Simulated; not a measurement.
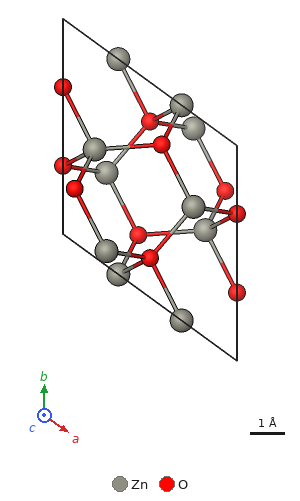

Starting frame of a dynamics run of a 16-atom cell of ZnO (set up in P4_2/mnm). A ball-and-stick model of the simulation cell, seen along the c axis. Bonds to atoms that aren't drawn are left out.

All numbers below come from DFT PBEsol, scalar-relativistic, plane waves, PAW.

The input:
```yaml
crystal:
  lattice:
    - [0.0, 5.6956778689, -3.3639725249]
    - [0.0, -5.6956778689, -3.3639725249]
    - [-5.6956778689, 0.0, 3.3639725249]
  atoms:
    - { symbol: Zn, position: [0.25, 0.06802716, 0.81802716] }
    - { symbol: Zn, position: [0.75, 0.56802716, 0.81802716] }
    - { symbol: Zn, position: [0.25, 0.43197284, 0.18197284] }
    - { symbol: Zn, position: [0.75, 0.93197284, 0.18197284] }
    - { symbol: Zn, position: [0.31802716, 0.0, 0.31802716] }
    - { symbol: Zn, position: [0.81802716, 0.5, 0.31802716] }
    - { symbol: Zn, position: [0.68197284, 0.0, 0.68197284] }
    - { symbol: Zn, position: [0.18197284, 0.5, 0.68197284] }
    - { symbol: O, position: [0.93275277, 0.75, 0.18275277] }
    - { symbol: O, position: [0.43275277, 0.25, 0.18275277] }
    - { symbol: O, position: [0.56724723, 0.75, 0.81724723] }
    - { symbol: O, position: [0.06724723, 0.25, 0.81724723] }
    - { symbol: O, position: [0.5, 0.81724723, 0.31724723] }
    - { symbol: O, position: [0.0, 0.31724723, 0.31724723] }
    - { symbol: O, position: [0.5, 0.18275277, 0.68275277] }
    - { symbol: O, position: [0.0, 0.68275277, 0.68275277] }
basis:
  ecutwfc: 420
kpoints:
  mp_grid: { grid: [2, 2, 2], shift: [0.5, 0.5, 0.5] }
hamiltonian:
  xc: pbesol
scf:
  occupations: { method: fermi_dirac, width: 0.2241 }
  lower_state_search: "off"
  convergence: { dr2_threshold: 1.0e-07 }
output:
  forces: true
  stress: true
md:
  timestep: 4.0
  n_steps: 42
  ensemble: nvt_langevin
  temperature: 2600.0
  initial_velocities: maxwell_boltzmann
  seed: 54680
  friction: 0.02
```

Launched with:
```bash
dft run input.yaml --threads 4 --pin off --max-ram 5120MiB --backend cpu --events-out ev --progress --plain --runs-dir out
```

> What does the trajectory do?

Over the second half the temperature averages 2098 K (spread ±384 K). The potential energy in the second half lies on average 258 meV per atom above the first frame. The mean pressure there is −4.9 GPa. In the second half of the run the atoms are, in the root-mean-square, this far from where they began (common drift taken out): Zn 0.38 Å, O 0.34 Å. Against the typical shortest distance between atoms in the first frame, about 2.0 Å these are large excursions, but over 168 fs one can't yet tell strong vibration from the start of diffusion. The time step of 4 fs is long for the fastest vibrations here (lightest element oxygen).

Along the run (each row but the first and the last is the mean over the interval that it begins):

```json
{"time (fs)": "0.0", "potential energy (meV/atom)": "0.0", "T (K)": "2438", "p (GPa)": "-8.8"}
{"time (fs)": "28.0", "potential energy (meV/atom)": "151.1", "T (K)": "1451", "p (GPa)": "-5.3"}
{"time (fs)": "56.0", "potential energy (meV/atom)": "203.5", "T (K)": "1641", "p (GPa)": "-6.8"}
{"time (fs)": "84.0", "potential energy (meV/atom)": "261.8", "T (K)": "1727", "p (GPa)": "-4.2"}
{"time (fs)": "112.0", "potential energy (meV/atom)": "225.2", "T (K)": "2410", "p (GPa)": "-4.6"}
{"time (fs)": "140.0", "potential energy (meV/atom)": "282.6", "T (K)": "2195", "p (GPa)": "-5.9"}
{"time (fs)": "168.0", "potential energy (meV/atom)": "293.4", "T (K)": "1830", "p (GPa)": "-4.7"}
```

The paths of the atoms:

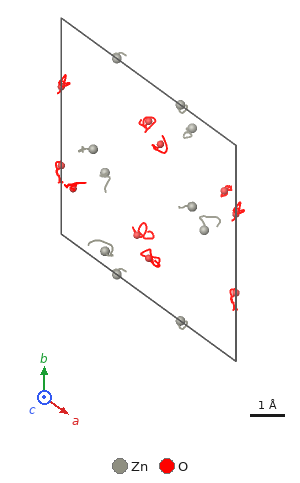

The run took 3.9 min on 4 threads of Arm Neoverse N1, with other jobs on the host, peak memory 0.76 GiB.
